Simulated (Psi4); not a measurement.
**CHF3 (trifluoromethane) at SVWN5/def2-SVPD**

What is the vertical electron affinity of CHF3 (trifluoromethane) at SVWN5/def2-SVPD? 

Program for the calculation: Psi4 1.11.

3 further runs of the same task are left out: 3 set aside as unsound or not needed.

**What was measured.**

NIST CCCBDB quotes, for the gas: dipole moment 1.65 D.

The runs below are set against these values where they give the same quantity.

### 1 Starting point

CHF3: 5 atoms, total charge 0, spin state singlet. SMILES: `FC(F)F`. The coordinates come from a PBE0-D4/def2-TZVP relaxation.

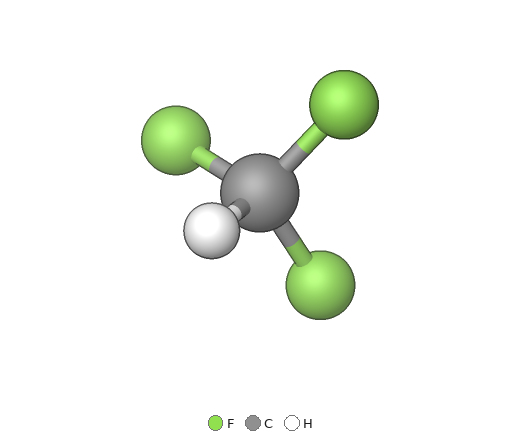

The structure, seen from a chosen angle (fluorine green, carbon grey, hydrogen white).

### 2 The energy at SVWN5/def2-SVPD

Contents of chf3.inp:

```
memory 2200 mb

molecule system {
  0 1
  F     -0.668650    -0.329700     1.079190
  C      0.019500     0.056360     0.006820
  F      1.047350    -0.773770    -0.157470
  F     -0.772570    -0.035090    -1.059420
  H      0.374370     1.082210     0.130870
  units angstrom
  symmetry c1
  no_reorient
  no_com
}

set {
  basis                def2-SVPD
  puream               true
  e_convergence        1e-09
  d_convergence        1e-08
  scf_type             pk
  dft_radial_points    99
  dft_spherical_points 590
}

energy_value, wavefunction = energy("scf", dft_functional={"name": "SVWN5", "x_functionals": {"LDA_X": {}}, "c_functionals": {"LDA_C_VWN": {}}}, return_wfn=True)
oeprop(wavefunction, "DIPOLE", "QUADRUPOLE", "MULLIKEN_CHARGES")
```

Run with:

```console
$ psi4 -i chf3.inp -o chf3.out -n 1
```

chf3.out:

```text
[...]
  Running in c1 symmetry.
[...]
  Nuclear repulsion =  133.952934315841162
[...]
  Multiplicity = 1
[...]
  Nalpha       = 17
  Nbeta        = 17
[...]
    Number of basis functions: 97
[...]
   @RKS iter   1:  -335.71526106634633   -1.50555e-02   4.31792e-03 DIIS/ADIIS
[...]
   @RKS iter  10:  -335.77477345851582   -1.29035e-11   4.38470e-09 DIIS
[...]
    Orbital Energies [Eh]
    ---------------------
    Doubly Occupied:
       1A    -24.152337     2A    -24.152294     3A    -24.152291
       4A    -10.038751     5A     -1.215387     6A     -1.122144
       7A     -1.122141     8A     -0.655671     9A     -0.567794
      10A     -0.559165    11A     -0.559164    12A     -0.433558
      13A     -0.433557    14A     -0.397026    15A     -0.397025
      16A     -0.373250    17A     -0.359030
[...]
  @RKS Final Energy:  -335.77477345851582
   => Energetics <=
    Nuclear Repulsion Energy =            133.9529343158411621
    One-Electron Energy =                -734.3421676637598239
    Two-Electron Energy =                 299.4238923023892767
    DFT Exchange-Correlation Energy =     -34.8094324129864532
    Empirical Dispersion Energy =           0.0000000000000000
    VV10 Nonlocal Energy =                  0.0000000000000000
    Total Energy =                       -335.7747734585158241
[...]
 Multipole Moments:
 ------------------------------------------------------------------------------------
     Multipole            Electronic (a.u.)      Nuclear  (a.u.)        Total (a.u.)
 ------------------------------------------------------------------------------------
 L = 1.  Multiply by 2.5417464519 to convert [e a0] to [Debye]
 Dipole X            :          5.9683498           -5.7702031            0.1981466
 Dipole Y            :         17.2527500          -16.6799889            0.5727611
 Dipole Z            :          2.0865920           -2.0173015            0.0692905
 Magnitude           :                                                    0.6100152
 L = 2.  Multiply by 1.3450342976 to convert [e a0^2] to [Debye ang]
 Quadrupole XX       :        -85.9024565           69.3162526          -16.5862039
 Quadrupole XY       :         17.1986533          -16.6192377            0.5794157
[...]
  Mulliken Charges: (a.u.)
   Center  Symbol    Alpha    Beta     Spin     Total
       1     F     4.64548  4.64548  0.00000 -0.29096
       2     C     2.43749  2.43749  0.00000  1.12503
       3     F     4.64548  4.64548  0.00000 -0.29097
       4     F     4.64549  4.64549  0.00000 -0.29098
       5     H     0.62606  0.62606  0.00000 -0.25212
   Total alpha = 17.00000, Total beta = 17.00000, Total charge =  0.00000
    Psi4 run time: 0:00:06.61
```

It took 7.8 s on 1 thread of Intel Xeon Platinum 8375C at 2.90GHz (Ice Lake), shared host; peak memory 0.57 GiB.

### 3 The doublet anion: energy and forces at USVWN5/def2-SVPD

Contents of calc.dat:

```
memory 2200 mb

molecule molecule1 {
  -1 2
  F     -0.668650    -0.329700     1.079190
  C      0.019500     0.056360     0.006820
  F      1.047350    -0.773770    -0.157470
  F     -0.772570    -0.035090    -1.059420
  H      0.374370     1.082210     0.130870
  units angstrom
  symmetry c1
}

set globals {
  basis                def2-SVPD
  reference            uks
  puream               true
  e_convergence        1e-09
  d_convergence        1e-08
  scf_type             pk
  dft_radial_points    99
  dft_spherical_points 590
  maxiter              100
}

result, w = gradient('scf', dft_functional={"name": "SVWN5", "x_functionals": {"LDA_X": {}}, "c_functionals": {"LDA_C_VWN": {}}}, return_wfn=True)
oeprop(w, 'LOWDIN_CHARGES', 'QUADRUPOLE', 'MULLIKEN_CHARGES')
print_variables()
```

Run with:

```console
$ psi4 -i calc.dat -o calc.out -n 1
```

calc.out, shortened:

```text
[...]
  Running in c1 symmetry.
[...]
  Nuclear repulsion =  133.952934315841190
[...]
  Multiplicity = 2
[...]
  Nalpha       = 18
  Nbeta        = 17
[...]
    Number of basis functions: 97
[...]
   @UKS iter   1:  -335.59356831099319    1.06637e-01   4.86519e-03 DIIS/ADIIS
[...]
   @UKS iter  11:  -335.71099264199330   -7.34985e-11   9.81568e-09 DIIS
[...]
   @S^2 Observed:                7.501862322E-01
[...]
  @UKS Final Energy:  -335.71099264199330
   => Energetics <=
    Nuclear Repulsion Energy =            133.9529343158411905
    One-Electron Energy =                -740.5328890033349580
    Two-Electron Energy =                 305.8069402392906113
    DFT Exchange-Correlation Energy =     -34.9379781937901157
    Empirical Dispersion Energy =           0.0000000000000000
    VV10 Nonlocal Energy =                  0.0000000000000000
    Total Energy =                       -335.7109926419933004
[...]
  -Total Gradient:
     Atom            X                  Y                   Z
    ------   -----------------  -----------------  -----------------
       1        0.003983728522     0.000712817636    -0.007423761264
       2        0.003124400793     0.009025726466     0.001097373527
       3       -0.007533287467     0.003694292646     0.000882197256
       4        0.004669484719    -0.001248985344     0.006940942802
       5       -0.004225095433    -0.012208661979    -0.001478475500
[...]
 Multipole Moments:
 ------------------------------------------------------------------------------------
     Multipole            Electronic (a.u.)      Nuclear  (a.u.)        Total (a.u.)
 ------------------------------------------------------------------------------------
 L = 1.  Multiply by 2.5417464519 to convert [e a0] to [Debye]
 Dipole X            :         -0.8424545            0.5367396           -0.3057149
 Dipole Y            :         -2.4352870            1.5515684           -0.8837185
 Dipole Z            :         -0.2945213            0.1876370           -0.1068843
 Magnitude           :                                                    0.9411930
 L = 2.  Multiply by 1.3450342976 to convert [e a0^2] to [Debye ang]
 Quadrupole XX       :        -95.8318775           68.3454539          -27.4864236
 Quadrupole XY       :         19.5616454          -19.4255358            0.1361096
[...]
  Mulliken Charges: (a.u.)
   Center  Symbol    Alpha    Beta     Spin     Total
[...]
```

Wall time 18 s (1 thread of Intel Xeon Platinum 8375C at 2.90GHz (Ice Lake), shared host); peak memory 0.58 GiB.

### 4 Outcome

At SVWN5/def2-SVPD:

| quantity | value |
| --- | --- |
| singlet CHF3: total energy | -335.77477 Eh |
| singlet CHF3: dipole moment | 1.55 D |
| singlet CHF3: HOMO energy | -9.77 eV |
| singlet CHF3: LUMO energy | 0.17 eV |
| singlet CHF3: HOMO–LUMO gap | 9.94 eV |
| doublet anion: total energy | -335.71099 Eh |
| doublet anion: HOMO energy (highest over α and β) | 3.51 eV |
| doublet anion: LUMO energy (lowest over α and β) | 4.04 eV |
| doublet anion: ⟨S²⟩ | 0.750 |
| doublet anion: largest force on an atom | 0.669 eV/Å |
| vertical electron affinity (to the doublet anion) | -1.736 eV |

**Reading.** The anion lies 1.74 eV (40 kcal/mol) above the neutral: the electron isn't bound at this level, and such a value depends on the basis. At SVWN5/def2-SVPD: The measured dipole moment is 1.65 D (NIST CCCBDB); the computed value is 0.10 D (6 %) too low. Mulliken charges (doublet anion) run from -2.56 on C2 to +0.52 on H5; in a basis this large or diffuse they mean little. The HOMO (doublet anion) lies at positive energy, 3.51 eV, as semi-local functionals often give for anions; only total energies tell whether the electron is bound.
